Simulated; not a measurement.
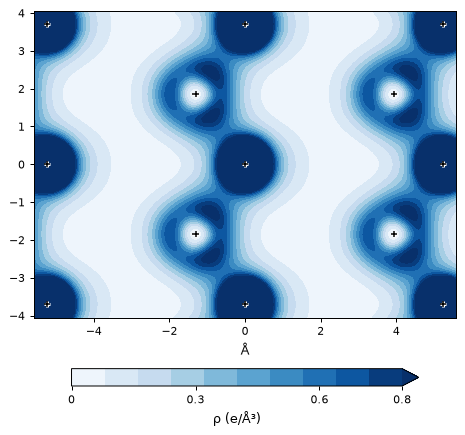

The valence electron density on a plane through atoms (crosses mark nuclei in the plane).

The calculation used an electronic-structure code, DFT PBE, scalar-relativistic, plane waves, PAW.

Candidates:
A. GaP, a = 5.24 Å, b = 5.24 Å, c = 5.24 Å, α = 90.00°, β = 90.00°, γ = 90.00°. Space group F-43m; computed pressure about 16 GPa in this cell.
B. In3GaN4, a = 3.49 Å, b = 3.49 Å, c = 11.37 Å, α = 90.00°, β = 90.00°, γ = 120.00°. Space group P3m1; a structure from a database of computed crystals, not necessarily the ambient phase.

Q: Which system is this?

A: Candidate A: GaP on the (101) plane of the conventional cell, which holds Ga and P. Ga–P (2.27 Å): the density is about 0.63 e/Å³ at the midpoint.

Cost: of two timed runs behind this (inputs of 2 to 8 atoms), the shorter took 10 s of wall time and the longer 19 s, on 1 to 2 threads of Intel Xeon Platinum 8259CL (Skylake/Cascade Lake). The hosts were shared, and the program was a development build.
